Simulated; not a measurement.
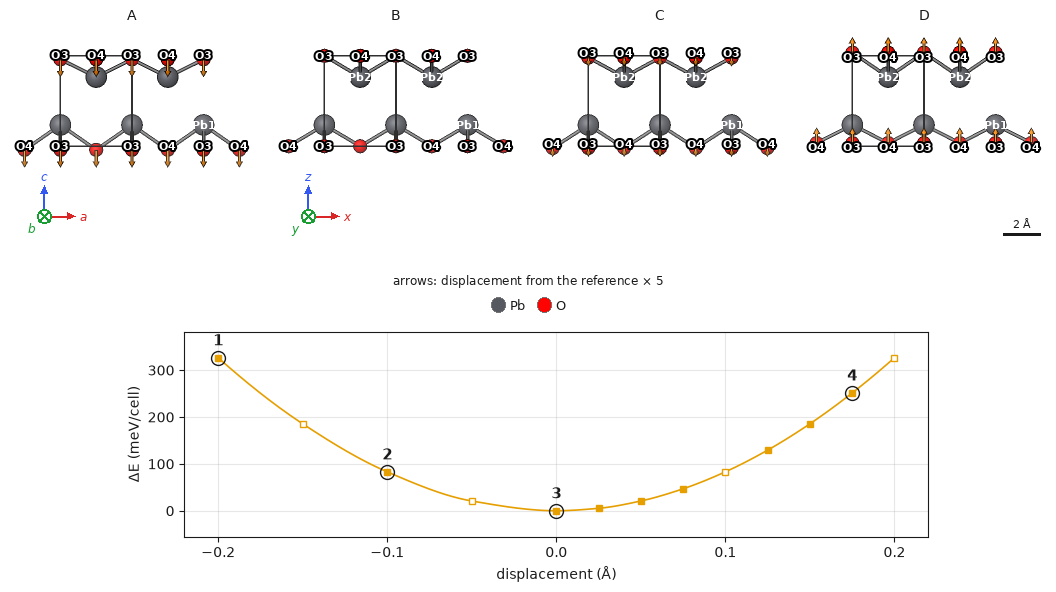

A scan of a crystal of PbO (P4/nmm): the whole O sublattice is shifted rigidly, along Cartesian [0 0 1], all else fixed. The frames are shuffled; the numbered points of the plot belong to them. Hollow markers are points alike by symmetry, not computed again. A ball-and-stick model of the cell of the calculation, repeated 2 × 1 × 1 with one cell outlined, seen along the b axis. Orange arrows: displacements from the reference.

Theory: DFT LDA, scalar-relativistic, plane waves, PAW. (plane-wave cutoff 420 eV; k-point mesh 8 × 8 × 6; occupations gaussian; smearing width 0.05 eV; no spin polarisation). Energies (free energies at the smearing named) are counted from the cell as listed in its source, which wasn't relaxed.

Which frame belongs to which numbered point?

Point 1 is frame A (the displacement −0.20 Å, 326 meV/cell); 2 is frame C (the displacement −0.10 Å, 83 meV/cell); 3 is frame B (the displacement 0.00 Å, 0 meV/cell); 4 is frame D (the displacement 0.175 Å, 251 meV/cell). Of the computed points the lowest is at the displacement 0.00 Å, 0 meV/cell. At the ends of the scan the energy is 326 meV/cell (−0.20 Å) and 326 meV/cell (0.20 Å). A fit over the points gives a curvature at zero of about 17 eV/Å² per cell. The well is symmetric. At the highest point the shortest interatomic distance is 2.22 Å, against 2.31 Å in the reference. The distortion takes the space group from P4/nmm to P4mm.

Time and hardware: 9 of the runs behind this (LDA single point; inputs of 4 atoms) took 6.3 to 11 s of wall time each (median 11 s), on one thread (processor not recorded). The program was a development build.
